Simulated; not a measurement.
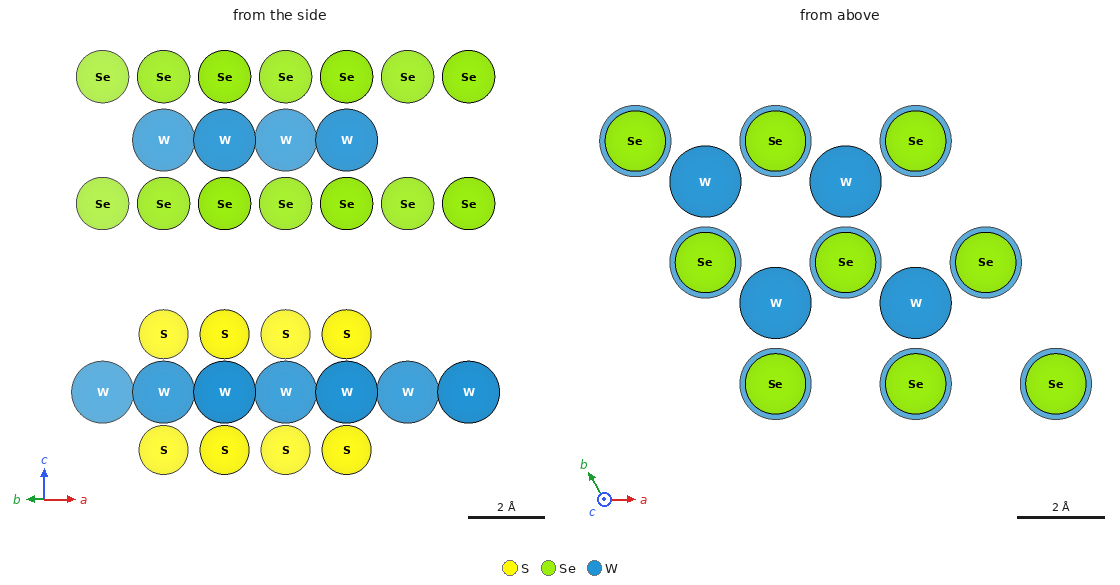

A spheres-only picture of a periodic slab, seen from the side and from above. The surface normal points up in side views; the vacuum is left out. 2×2 cells are drawn in the plane, with atoms at the edges repeated.

The cell holds 2 W, 2 Se, 2 S.

> What is exposed at the top and at the bottom?

The top face ends in Se, the bottom face in S. The faces differ, so the slab can carry a dipole.

> What is its extent along the surface normal?

About 10 Å from the lowest to the highest atom.

> How are the atomic planes stacked?

Six planes: Se / W / Se / S / W / S.

The cell started as a structure listed in the Materials Project. It was relaxed at fixed volume with the program, DFT r2SCAN, scalar-relativistic, plane waves, PAW.

The r2SCAN fixed-volume relaxation behind this (6 atoms in its input) needed 55 s of wall time on 4 threads of Arm Neoverse V2, with a peak memory of 1.1 GiB. The host was shared, so the time is rough. The program was a development build.
